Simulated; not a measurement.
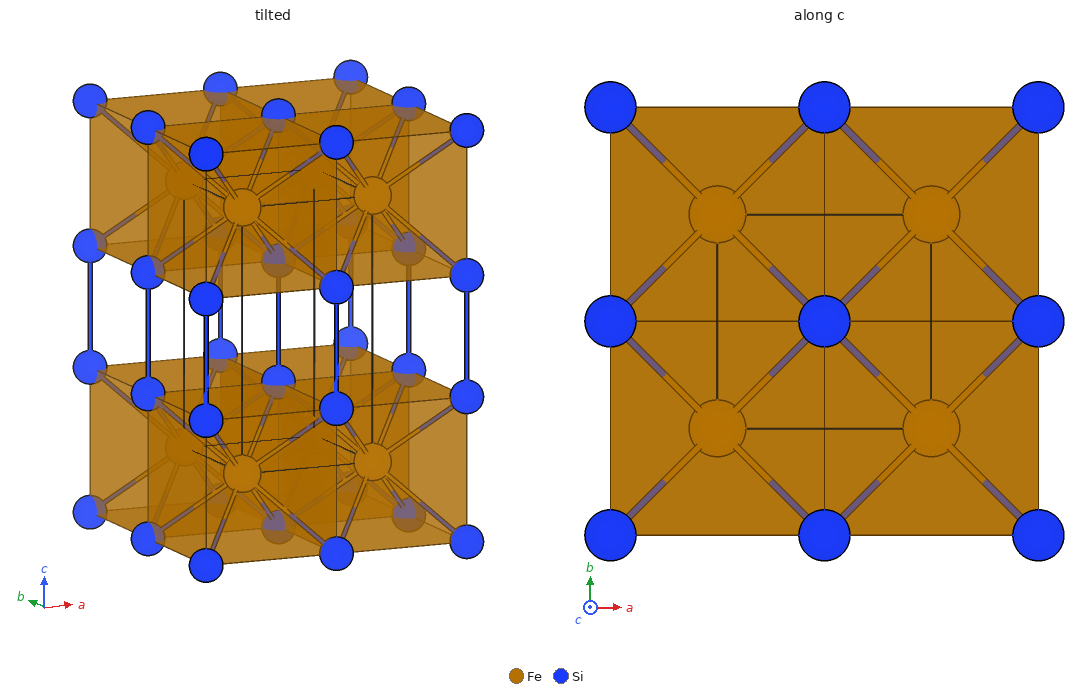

The crystal in a polyhedral representation, seen slightly off an axis and along the c axis. The lines enclose the conventional unit cell; boundary atoms appear with their images. A few atoms beyond the faces are included. Cell: a = 2.68 Å, b = 2.68 Å, c = 5.11 Å, α = 90.00°, β = 90.00°, γ = 90.00°.

The cell started as a structure as deposited in the Crystallography Open Database. Earlier steps of the study may have refined or changed the cell and positions. It was run through an electronic-structure code as a DFT input.

Give a description of the structure.

Answer. Formula: FeSi₂. Space group: P4/mmm (No. 123). Lattice: primitive tetragonal. It has 3 atoms to the cell (1 Fe, 2 Si). The polyhedra are FeSi8 cubes; they share edges and faces. Around each Fe lie eight Si in a cubic arrangement at about 2.3 Å. About every Si there are four Fe and one Si (about 2.3 Å to Fe, 2.3 Å to Si). Some metal-metal contacts may not be counted. The bonds build a three-dimensional framework.

The numbers come from DFT PBEsol, scalar-relativistic, plane waves, PAW, using plane-wave cutoff 420 eV, a 16×16×8 sampling of the Brillouin zone, Gaussian smearing of 0.1 eV, no spin polarisation (a spin-restricted run, not always the ground state).

What is the electronic character?

Answer. No gap: in this calculation bands cross the Fermi level.

Give the Bader charge of each element.

Answer. Fe -0.58 e; Si +0.29 e.

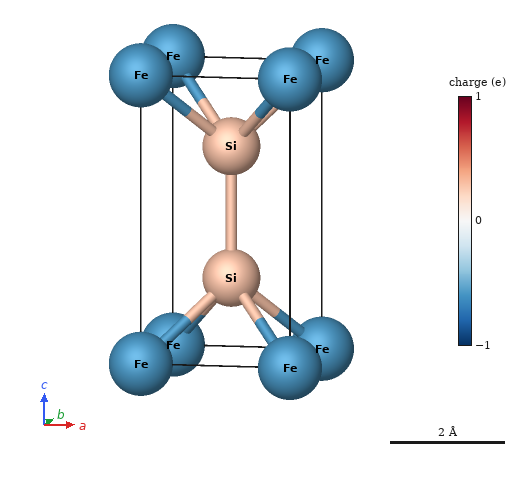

The atoms coloured by those charges. The run's cell of 3 atoms is drawn.

Does this geometry sit at a stationary point of the energy?

Answer. Yes. All forces vanish to within 0.01 eV/Å. The pressure is 0.0 GPa, close to zero.

A run of the PBEsol single point behind this (3 atoms in its input) took 1.8 min on one thread of Intel Xeon at 2.5 GHz (Skylake/Cascade Lake), with a peak memory of 0.53 GiB. Launch command: `dft run input.yaml --threads 1 --pin off --max-ram 2560MiB --backend cpu --events-out ev --progress --plain --runs-dir out`. The host was shared, so the time is rough. The program was a development build.
